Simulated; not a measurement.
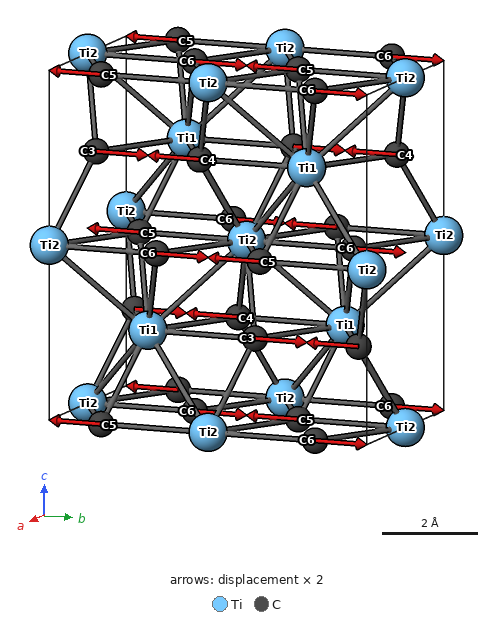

This is a relaxation of crystalline TiC2 (a generated structure, set up in Fddd) (coarse preliminary run). The starting structure is drawn; red arrows show the displacements (the part carried along by the change of the cell is left out), 2 times their true length.

A ball-and-stick model of the conventional cell (4 times the calculation's cell), seen slightly off an axis. Lengths and directions refer to the drawn axes.

Case: Si → C on all its sites, cell and atoms relaxed.

Level of theory: DFT PBE, scalar-relativistic, plane waves, PAW. Set-up: plane-wave cutoff 420 eV; k-point mesh 6 × 6 × 6; occupations gaussian; smearing width 0.1 eV; no spin polarisation; cell and atoms relaxed; force threshold 0.05 eV/Å; at most 60 steps.

### What did the optimiser do to the structure, and how much energy did it gain?

The energy falls by 643 meV per atom in 9 accepted moves (11 points after the start). Largest force component: 0.35 eV/Å at the start, 0.0097 eV/Å at the end. Pressure: −19.50 GPa at the start and 0.08 GPa at the end. At 2 points the geometry stayed and the basis and grid were re-selected for the new cell (energy shift of 3.9 meV per atom at most each time). The largest moves relative to the cell, 0.61 Å, are those of C3, C4, C5 and C6. C6 goes along +b. Ti stays in place. The drawn cell changes as follows: a 4.209 → 4.077 Å (−3.1 %), b 7.240 → 8.371 Å (+15.6 %), c 7.493 → 6.262 Å (−16.4 %); the volume changes by −6.4 %. Among the contacts that change: Ti1–C3 2.439 → 3.428 Å, C3–C4 2.363 → 1.515 Å, Ti1–C3 (another image) 2.413 → 2.174 Å, Ti1–C5 2.239 → 2.296 Å. New near contacts form: C3–C4 (2.36 → 1.51 Å), C5–C6 (2.36 → 1.51 Å). Among the angles between lasting bonds that change: Ti1–C5–Ti1 147.4° → 108.9°, Ti2–C5–Ti2 121.4° → 139.2°, Ti1–C5–Ti2 123.2° → 128.2°. The space group stays Fddd (No. 70). Cost: 43 s on 1 thread of Intel(R) Xeon(R) Platinum 8488C (Sapphire Rapids) (shared host), peak memory 0.44 GiB.
